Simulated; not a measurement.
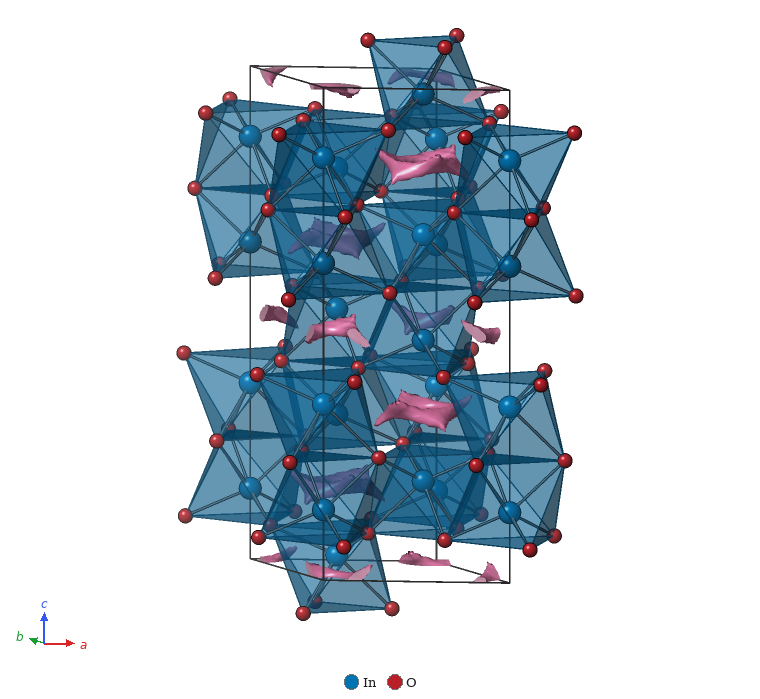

Bond-valence mismatch map for Mg2+ in In2O3 (R-3c, No. 167): the pink surface encloses the points where |V − 2| < 0.4 v.u. (1×1×1 cells, view slightly off an axis). Pale faces close the region where the drawn box cuts it.

At each point the valence sum V of a Mg2+ ion is computed from the anions within 5 Å (s = exp((R0 − d)/b), R0 fitted to published crystal structures with b = 0.37 Å; R0: Mg2+–O 1.677 Å). Points too close to the other cations are excluded (2.1 Å from In). Mg2+ is a guest here, not part of the formula. This is an empirical screen for pathways, not an energy calculation.

The cell is taken from the end point of a relaxation with DFT PBE, scalar-relativistic, plane waves, PAW.

```
CELL_PARAMETERS angstrom
5.57548 0.00000 0.00000
-2.78774 4.82851 0.00000
0.00000 0.00000 14.75675
ATOMIC_POSITIONS crystal
In 0.33333 0.66667 0.30944
In 0.66667 0.33333 0.19056
In 0.00000 0.00000 0.35722
In 0.66667 0.33333 0.47611
O 0.62992 0.96325 0.41667
O 0.33333 0.37008 0.41667
O 0.03675 0.66667 0.41667
O 0.70342 0.70342 0.25000
O 0.29658 0.00000 0.25000
O 0.00000 0.29658 0.25000
In 0.00000 0.00000 0.64278
In 0.33333 0.66667 0.52389
In 0.66667 0.33333 0.69056
In 0.33333 0.66667 0.80944
O 0.29658 0.29658 0.75000
O 0.00000 0.70342 0.75000
O 0.70342 0.00000 0.75000
O 0.37008 0.03675 0.58333
O 0.96325 0.33333 0.58333
O 0.66667 0.62992 0.58333
In 0.66667 0.33333 0.97611
In 0.00000 0.00000 0.85722
In 0.33333 0.66667 0.02389
In 0.00000 0.00000 0.14278
O 0.96325 0.62992 0.08333
O 0.66667 0.03675 0.08333
O 0.37008 0.33333 0.08333
O 0.03675 0.37008 0.91667
O 0.62992 0.66667 0.91667
O 0.33333 0.96325 0.91667
```

Question: What pathways for Mg2+ does the map suggest at this level?

Answer: No path at this level: the regions are isolated pockets that do not connect across cells.

Question: At which mismatch do paths open?

Answer: From a mismatch of about 0.55 v.u. the regions form a three-dimensional network. These are grid estimates, good to about 0.1 v.u.

Time and hardware: the PBE cell relaxation behind this (10 atoms in its input) took 61 s of wall time on one thread of Arm Neoverse V2, with a peak memory of 0.56 GiB. Launch command: `dft run input.yaml --threads 1 --pin off --max-ram 2560MiB --backend cpu --events-out ev --progress --plain --runs-dir out`. The host was shared with other jobs. The program was a development build.
